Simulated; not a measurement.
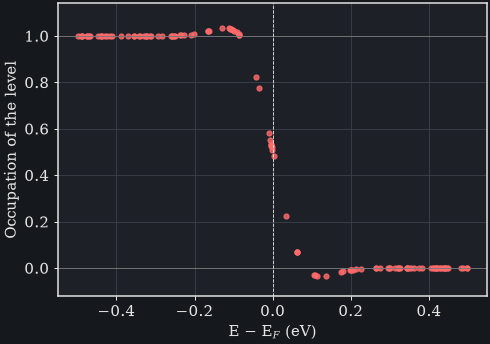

Occupations of the one-electron levels of the k mesh against their energy, from a run on Ti, space group P6/mmm, 3 atoms in the cell, with the program.

> Name the smearing function and its width.

Methfessel-Paxton smearing with a width of 0.1 eV. The occupations overshoot on both sides, up to 1.035 below the Fermi level and down to −0.034 above it; for the first-order scheme these extremes (±0.035) lie 1.22 widths, here 0.12 eV, from the Fermi level.

Run time: the run behind this (3 atoms in its input) took 7.9 s of wall time on one thread of Arm Neoverse V1. The host was shared, and the program was a development build.
